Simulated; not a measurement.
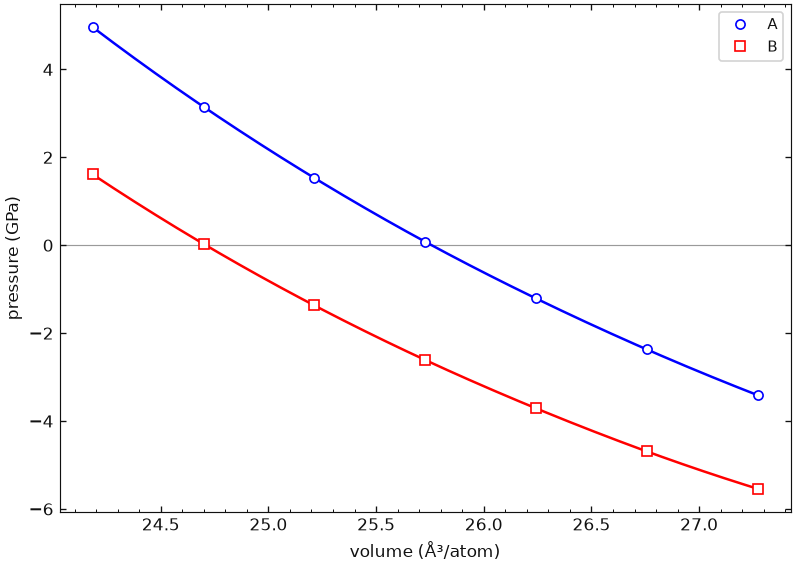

The plot gives the computed pressure against volume, with one curve for each functional, for InP (space group P6_3mc). The labels are replaced by letters. In alphabetical order the cases are: LDA; r2SCAN.

Computed with an electronic-structure code: plane-wave DFT, no spin polarisation; energies at scaled volumes of the given cell, shape and fractions fixed, counted from the fit's minimum, third-order Birch-Murnaghan fit. All runs: no spin polarisation.

- k mesh: 7×7×4
- occupations: Fermi–Dirac
- smearing width: 0.05 eV
- potentials: built-in PAW

Which letter stands for which functional?

A: r2SCAN; B: LDA.

Note: the atomic fractions, and in a volume scan the shape, are frozen while scaling, which makes layered, chain and framework solids too stiff.

Run times: 16 timed runs behind this (inputs of 4 atoms) took 3.2 to 54 s of wall time each (median 6.8 s), on one thread of Intel Xeon at 2.3 GHz. The hosts were shared, and the program was a development build.
